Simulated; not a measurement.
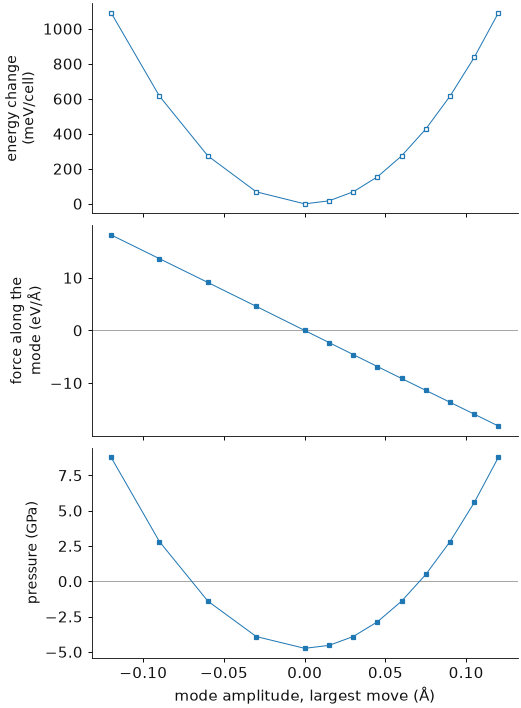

How it was computed, with an electronic-structure code: a normal mode of the cell frozen into a crystal at growing amplitude, by plane-wave density functional theory with PAW datasets, free energies less that of the undisturbed cell, pressure positive in compression; scalar-relativistic. Level: r2SCAN, no spin polarisation.

wave cutoff 500 eV; k mesh 12×12×6; occupations Gaussian; smearing width 0.05 eV; k shift (0, 0, 0) (mesh steps); start as given.

Starting cell:
```xyz
4
Lattice="2.5539 0.0000 0.0000 -1.2770 2.2118 0.0000 0.0000 0.0000 4.2269" Properties=species:S:1:pos:R:3 pbc="T T T"
B     1.2770    0.7373    4.2257
B     0.0000    1.4745    2.1123
N     1.2770    0.7373    2.6430
N     0.0000    1.4745    0.5295
```

Displacement pattern for amplitude 1 (x, y, z for each atom, in the order of the cell):
```csv
atom,x,y,z
B1,0.00,1.00,0.00
B2,0.00,1.00,0.00
N3,0.00,-0.77,0.00
N4,0.00,-0.77,0.00
```

Caption: Energy change, force along the mode and pressure against mode amplitude for BN, space group P6_3mc (No. 186).

The points at mode amplitude −0.09, −0.03, 0.06 and 0.12 follow from computed ones by symmetry.

The energy rises on both sides of the starting structure, which is therefore the lowest of these points. The energy change is 1092.7 meV/cell at mode amplitude −0.120 Å and 1092.7 meV/cell at 0.120 Å; the lowest computed point is at mode amplitude 0.000 Å (0.0 meV/cell). The force along the mode falls from 18.2 eV/Å at mode amplitude −0.120 Å to −18.2 eV/Å at 0.120 Å, and changes sign near 0.000 Å. The pressure goes from 8.8 GPa at mode amplitude −0.120 Å to 8.8 GPa at 0.120 Å, not monotonically, with a low of −4.7 GPa at 0.000 Å, and changes sign near −0.070 Å and 0.071 Å. The harmonic force constant k (E = k x²/2 near the start) is 153 eV/Å².

Caveats: reference crystal is not relaxed.

Time and hardware: 9 of the runs behind this (r2SCAN single point; inputs of 4 atoms) needed 2.1 to 10 s of wall time each (median 2.2 s), on 2 threads of AMD EPYC 9R45 (Zen 5) or Intel Xeon at 2.5 GHz (Skylake/Cascade Lake). Launch command: `dft run input.yaml --threads 2 --pin off --max-ram 5120MiB --backend cpu --events-out ev --progress --plain --runs-dir out`. The hosts were shared with other jobs. The program was a development build.
